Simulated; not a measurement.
Given this structure:

```
As Ga
1.0
    -5.51236    0.00000    0.00000
     0.00000    0.00000    5.65370
     0.00000    5.51236    0.00000
As Ga
4 4
Direct
  0.25000 0.25000 0.25000
  0.75000 0.25000 0.75000
  0.75000 0.75000 0.25000
  0.25000 0.75000 0.75000
  0.00000 0.00000 0.00000
  0.50000 0.00000 0.50000
  0.50000 0.50000 0.00000
  0.00000 0.50000 0.50000
```

### Give a crystallographic description of this input.

Its composition is GaAs. Strictly the space group is I-4m2 (No. 119, within 0.01 Å). It is a distorted form of a face-centred cubic structure, space group F-43m (No. 216) within 0.25 Å: zinc blende (sphalerite type). Counting shared atoms by their share gives 4 Ga, 4 As, or 8 atoms. The polyhedra are GaAs4 tetrahedra; they share corners. Each As atom has four Ga in a tetrahedral arrangement at 2.41 Å around it. Ga is coordinated by four As in a tetrahedral arrangement at 2.41 Å. The bonds build a three-dimensional framework.

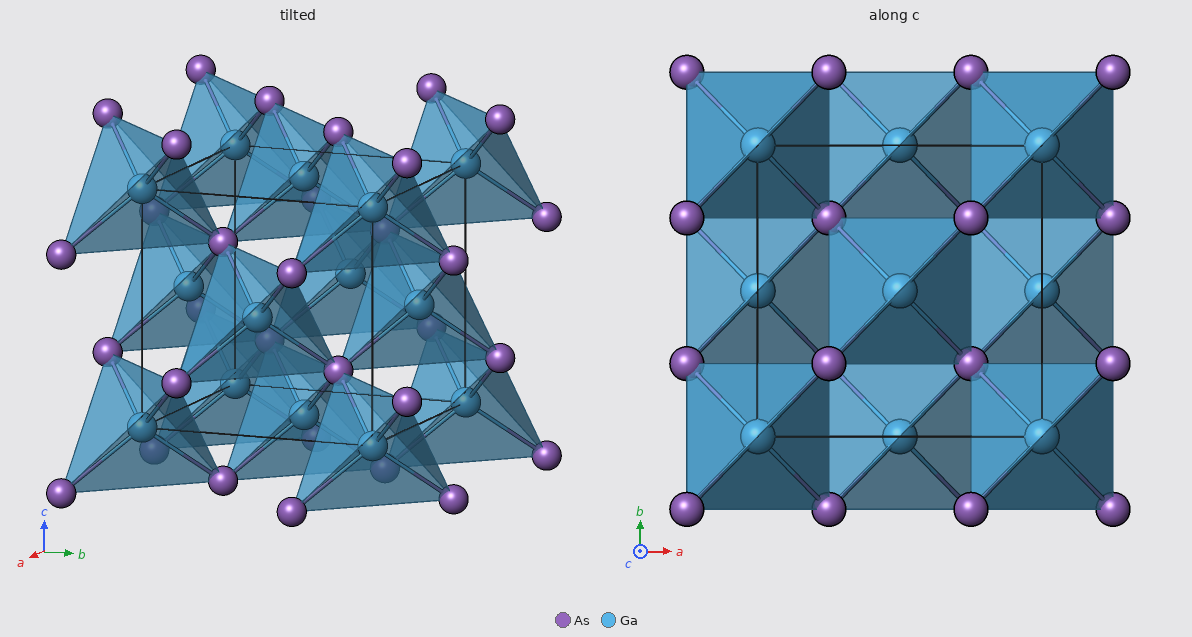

A polyhedral rendering, viewed slightly off an axis and along the c axis. The lines enclose the drawn cell (a repeat of the simulation cell); boundary atoms appear with their images. A few atoms beyond the faces are included. Colours: gallium blue, arsenic purple.

It goes back to a structure as deposited in the Crystallography Open Database. The cell was then strained or its atoms displaced on purpose. An electronic-structure calculation with the program was run on it.

At this level of theory the run's own cell isn't at rest (compressed, at 8 GPa), so its distances can differ from those at equilibrium, the more so the softer the solid.

Cost: the PBE single point behind this (2 atoms in its input) took 8 s of wall time on one thread of Arm Neoverse V1, with a peak memory of 0.37 GiB. The command was `dft run input.yaml --threads 1 --pin off --max-ram 2560MiB --backend cpu --events-out ev --progress --plain --runs-dir out`. The host was shared with other jobs. The program was a development build.
